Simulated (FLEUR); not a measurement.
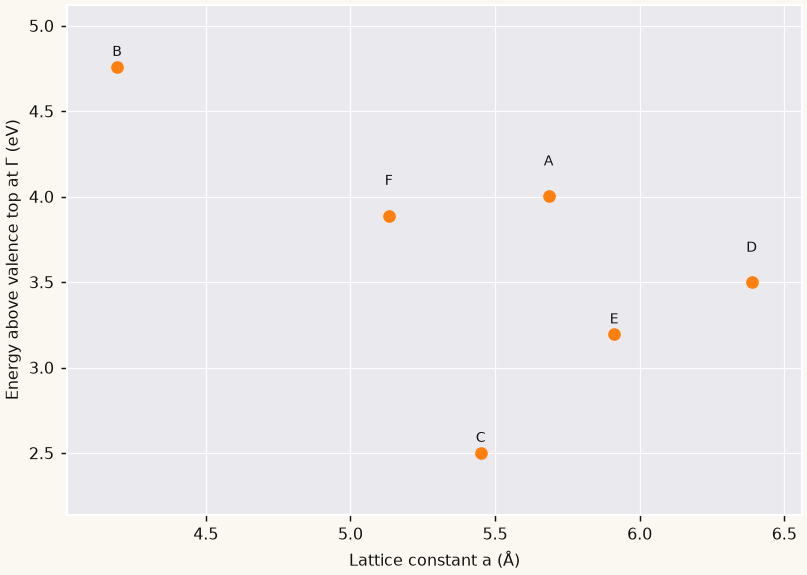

Lowest conduction level at Γ, counted from the valence-band top at Γ, for six rocksalt crystals against the lattice constant, each in its database cell. All by FLEUR with PBEsol, without spin-orbit coupling, no moments; potentials: all-electron.

> Which letter is which compound? They are BaS, MgO, CaS, SrO, CaSe and MgSe.

A is CaS; B is MgO; C is MgSe; D is BaS; E is CaSe; F is SrO.

> Does the value at Γ follow the lattice constant?

Loosely: it tends to fall by about 0.6 eV per Å (correlation −0.60). That rests on MgO alone: without it the correlation is −0.03. More than one element changes from compound to compound, so size isn't the only cause. The lowest value is 2.50 eV (MgSe) and the highest 4.76 eV (MgO).

| compound | a (Å) | k mesh | Γ (eV) | smallest gap found (eV) |
| --- | --- | --- | --- | --- |
| MgO | 4.194 | 11×11×11 | 4.76 | 4.76 |
| SrO | 5.133 | 9×9×9 | 3.89 | 3.20 |
| MgSe | 5.451 | 8×8×8 | 2.50 | 1.77 |
| CaS | 5.686 | 8×8×8 | 4.00 | 2.23 |
| CaSe | 5.912 | 8×8×8 | 3.20 | 1.93 |
| BaS | 6.388 | 7×7×7 | 3.50 | 2.08 |

LDA, GGA and most meta-GGA functionals understate gaps. Spin-orbit coupling is left out, which matters for Ba and Se. MgO: the cell is a database's computed one. The cells aren't all at rest for this functional, so they lie at different pressures. In SrO, MgSe, CaS, CaSe and BaS the smallest gap lies off the points plotted.

Wall times with 2 atoms in the input: PBEsol band structure (2 runs), 29 to 50 s each; PBEsol single point (4 runs), 31 to 61 s each. They ran on one thread of various AMD EPYC, Arm Neoverse and Intel Xeon processors. Launch command of the longest: `inpgen -f crystal.txt -profile fastHighL; fleur_MPI`. This isn't a like-for-like benchmark. The hosts were shared, so the times are rough.
